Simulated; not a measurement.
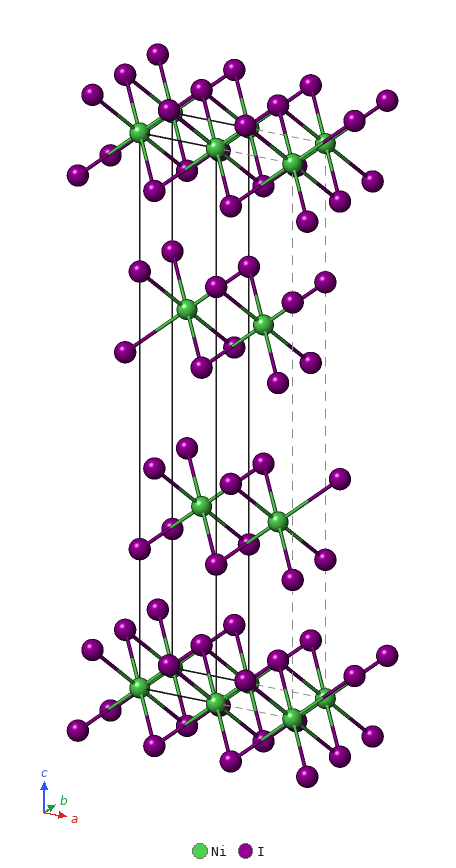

We look at a ball-and-stick model of the crystal slightly off an axis. A block of 2×1×1 cells is shown, with one conventional unit cell in solid outline. Some atoms of the next cells are drawn as well.

In words:

The material is NiI₂. The lattice is rhombohedral (trigonal R) and the space group R-3m (No. 166). Among the common structure types it is cadmium chloride (CdCl₂) type. The cell comprises 3 formula units: 3 Ni, 6 I. The Ni atoms are each bonded to six I in an octahedral arrangement. Each I atom has three Ni in a trigonal pyramidal arrangement around it. The bonds build NiI2 layers parallel to (001).

It derives from a structure as deposited in the Crystallography Open Database. The cell was then strained or its atoms displaced on purpose. The program was used for an electronic-structure calculation on it.

At this level of theory the cell isn't at rest (force components up to 0.6 eV/Å), so its distances can differ from those at equilibrium, the more so the softer the solid.

Time and hardware: the run behind this (3 atoms in its input) needed 35 s of wall time on 2 threads of Arm Neoverse V1, with a peak memory of 0.68 GiB. The host was shared with other jobs. The program was a development build.
